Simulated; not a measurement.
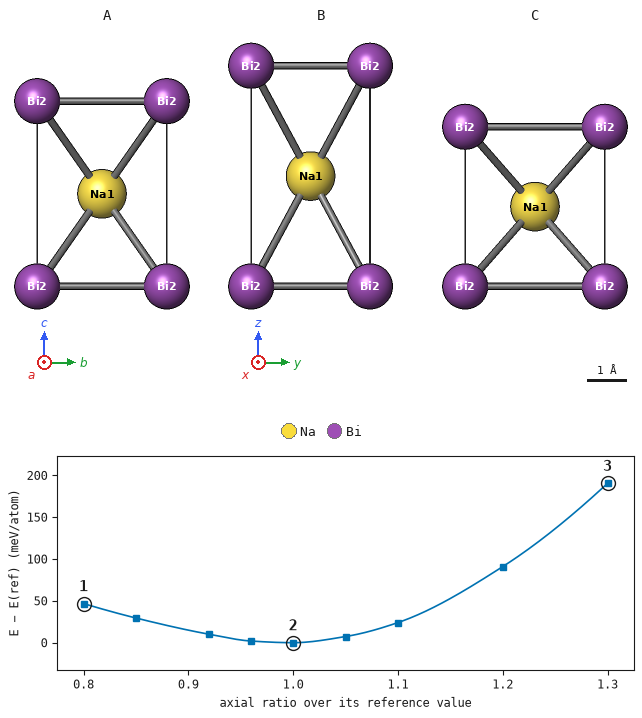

Energy scan for crystalline NaBi (P4/mmm), in which the ratio of the cell's length along z to its lengths across, counted as 1 for the reference, is changed at fixed volume (a c/a path), with the atoms kept at their fractional coordinates. x, y and z are the Cartesian axes of the input. The frames are shuffled; the numbered points of the plot belong to them. Style: ball-and-stick. Shown: the cell of the calculation, along the a axis.

Level of theory: DFT PBE, scalar-relativistic, plane waves, PAW. (plane-wave cutoff 420 eV; k-point mesh 8 × 8 × 6; occupations gaussian; smearing width 0.15 eV; no spin polarisation). Energies (free energies at the smearing named) are counted from the cell as listed in its source, which wasn't relaxed.

Which frame belongs to which numbered point?

Point 1 is frame C (the relative ratio 0.80, 46.7 meV/atom); 2 is frame A (the relative ratio 1.00, 0.0 meV/atom); 3 is frame B (the relative ratio 1.30, 190.5 meV/atom). The lowest computed point lies at the relative ratio 1.00 (0.0 meV/atom). The unrelaxed reference is under a pressure of 0.9 GPa. The distortion keeps the space group P4/mmm. At the relative ratio 1.30 the cell of the drawing goes a 3.405 → 3.120 Å, b 3.405 → 3.120 Å, c 4.867 → 5.797 Å.

Time and hardware: 9 of the runs behind this (PBE single point; inputs of 2 atoms) needed 4.7 to 6.5 s of wall time each (median 5.1 s), on one thread of Arm Neoverse N1. Launch command: `dft run input.yaml --threads 1 --pin off --max-ram 1536MiB --backend cpu --events-out ev --progress --plain --runs-dir out`. The hosts were shared, so the times are rough. The program was a development build.
